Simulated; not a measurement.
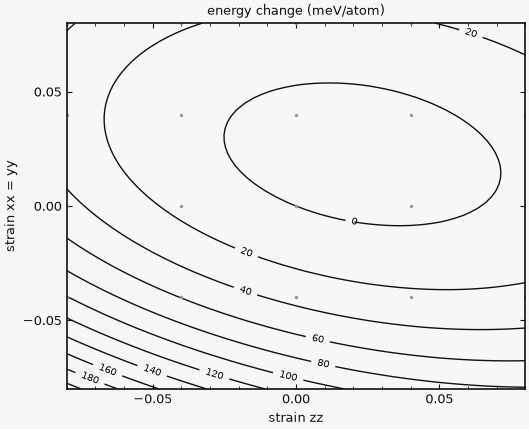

The figure shows the map of the energy change over strain zz and strain xx = yy.

How it was computed, with an electronic-structure code: biaxial strain in the xy plane and strain along z of a crystal, fractional coordinates fixed, by plane-wave density functional theory with PAW datasets, free energies less that of the undisturbed cell, pressure positive in compression. Level: PBE, no spin polarisation.

**For which of these solids was it computed?**
A. LiH, Fm-3m (No. 225), 8.4 Å³/atom
B. CsI, Pm-3m (No. 221), 47.6 Å³/atom
C. Pb, Fm-3m (No. 225), 30.1 Å³/atom

B, CsI: energy change from −4 meV/atom to 209 meV/atom. The others give: LiH, energy change from 0.00 meV/atom to 58.99 meV/atom; Pb, energy change from −11 meV/atom to 500 meV/atom.

For CsI, limits of the calculation: reference crystal is not relaxed.

For LiH, limits of the calculation: reference crystal is not relaxed.

For Pb, limits of the calculation: reference crystal is not relaxed.

Time and hardware: 73 of the runs behind this (PBE single point) took 0.43 to 9.8 s of wall time each (median 3.4 s), on one thread of Arm Neoverse V1 or Arm Neoverse V2. The hosts were shared, and the program was a development build.
